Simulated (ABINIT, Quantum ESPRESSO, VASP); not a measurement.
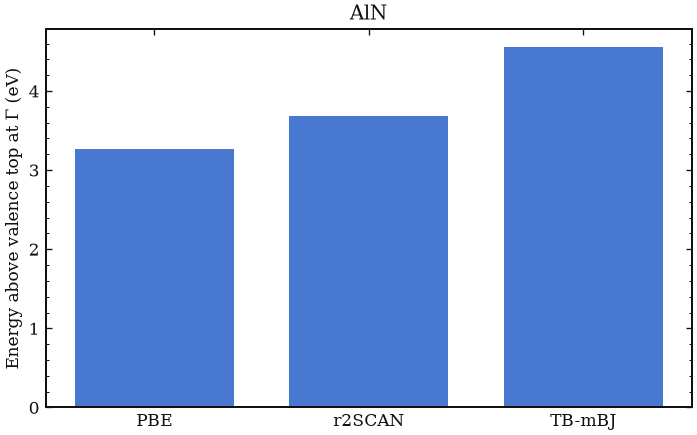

Lowest conduction level at Γ, counted from the valence-band top at Γ, by several methods on one cell of AlN, space group P6_3/mmc, 4 atoms in the cell; a = 3.312 Å, c = 4.188 Å (hexagonal axes). All runs are without spin-orbit coupling and carry no moments.

```
method           program  Γ (eV)
   PBE              VASP    3.27
r2SCAN  Quantum ESPRESSO    3.69
TB-mBJ            ABINIT    4.55
```

**One method is left out: PBE0. Predict its row. It was run as: PBE0, VASP PAW PBE potentials, release 54 (Al, N), 5×5×4 k mesh in the self-consistent step, 500 eV cutoff, tetrahedron occupations (VASP 6.6.1).**

Exact exchange opens the gap over the semilocal values shown, the highest of which is 4.55 eV (TB-mBJ) at Γ. PBE0 gives 5.24 eV at Γ, which is +1.97 eV from PBE at Γ.

**How do the methods rank at Γ?**

From low to high: PBE 3.27, r2SCAN 3.69, TB-mBJ 4.55, PBE0 5.24 eV.

Settings. PBE: VASP PAW PBE potentials, release 64 (Al_GW, N_GW), 9×9×7 k mesh, 550 eV cutoff, Gaussian smearing of 0.02 eV (VASP 6.6.1). r2SCAN: SG15 PBE 1.2, 7×7×5 k mesh, 1197 eV cutoff, Fermi-Dirac smearing of 0.05 eV (Quantum ESPRESSO 7.5). TB-mBJ: JTH PAW LDA v2.0, 9×9×7 k mesh, 844 eV cutoff, Fermi-Dirac smearing of 0.05 eV (ABINIT 10.8.3 (patched build)).

These are four of the 7 methods that were run on this cell. Runs that lie over 0.07 eV from the median of the programs for their method weren't drawn. The runs come from different programs and meshes, which adds differences of its own. The usual form of AlN is wurtzite. LDA, GGA and most meta-GGA functionals understate gaps. TB-mBJ and PBE0: the PAW data sets were made with another functional. r2SCAN: the potentials were made for another functional. TB-mBJ: the constant c of TB-mBJ comes from the pseudo density here, which moves gaps by up to 0.3 eV between sets of potentials. PBE0: the k mesh is coarse, so the values aren't converged, least of all with exact exchange.

Time and hardware: r2SCAN band structure in Quantum ESPRESSO, 2.7 min on 2 MPI ranks. The hosts were shared with other jobs.
